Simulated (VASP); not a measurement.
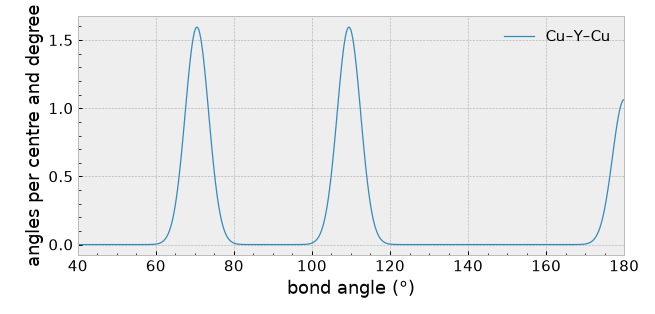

Bond-angle distributions computed from the structure of YCu; each angle is a Gaussian of σ = 3.0°. Bonds counted: Cu–Y up to 3.36 Å. Basis of the simulation: the end point of a relaxation with VASP Kohn-Sham DFT of a periodic cell, r2SCAN, VASP PAW PBE potentials, recommended in VASP 6.6.1.

Q: Give the groups of angles for each curve.

A: Cu–Y–Cu: 71° (12 per centre); 109° (12 per centre); 180° (4 per centre)

Q: What coordination geometry do the angles point to, counting the bonds named above alone?

A: Y has 8 Cu neighbours in a cubic arrangement.

The structure has space group Pm-3m (No. 221); other forms of this composition would give other results.

The r2SCAN cell relaxation behind this (2 atoms in its input) took 2.3 min on one MPI rank of Intel Xeon 6975P-C (Granite Rapids). Command: `mpirun -np 1 vasp_std > vasp.out`. The host was shared with other jobs.
